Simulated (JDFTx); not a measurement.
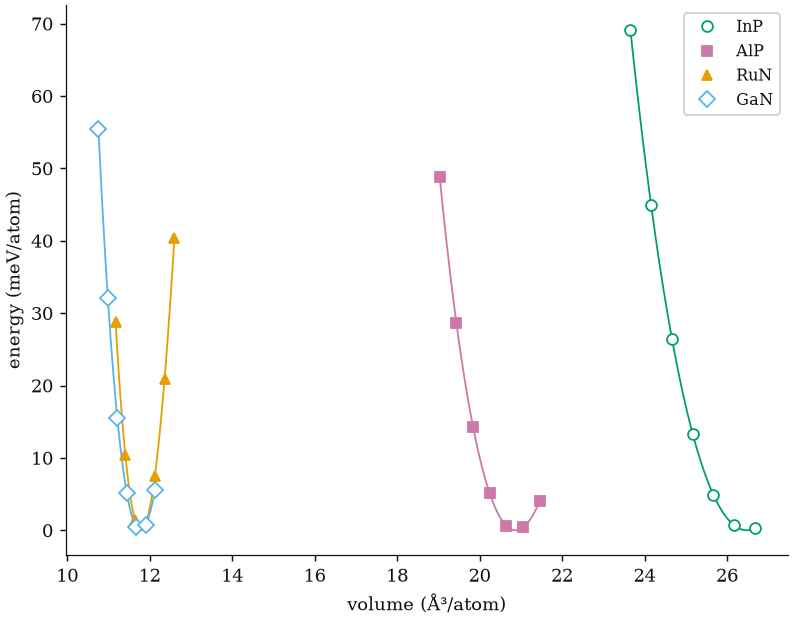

Method: plane-wave DFT, no spin polarisation; energies at scaled volumes of the given cell, shape and fractions fixed, counted from the fit's minimum, third-order Birch-Murnaghan fit (JDFTx 1.7.0 (patched build)). Level: PBE.

occupations Fermi–Dirac; smearing width 0.05 eV; potentials PseudoDojo SR PBE 0.5 standard.

**Figure.** Energy against volume, with one curve for each compound, for AlP, GaN, InP and RuN (all in space group F-43m (No. 216)).

Settings that differ: InP: density cutoff 3810 eV, wave cutoff 952 eV, k mesh 8×8×8; AlP: density cutoff 2390 eV, wave cutoff 599 eV, k mesh 8×8×8; RuN: density cutoff 9140 eV, wave cutoff 1140 eV, k mesh 10×10×10; GaN: density cutoff 9140 eV, wave cutoff 1140 eV, k mesh 10×10×10.

The fitted equilibrium volumes, smallest first, are GaN 11.773, RuN 11.786, AlP 20.872, InP 26.480 Å³/atom. The fitted bulk moduli, smallest first, are InP 59.6, AlP 82.5, GaN 172.2, RuN 261.6 GPa.

Keep in mind: empty levels loose (InP, AlP); forces may be off by hundredths of eV/Å (InP, AlP).
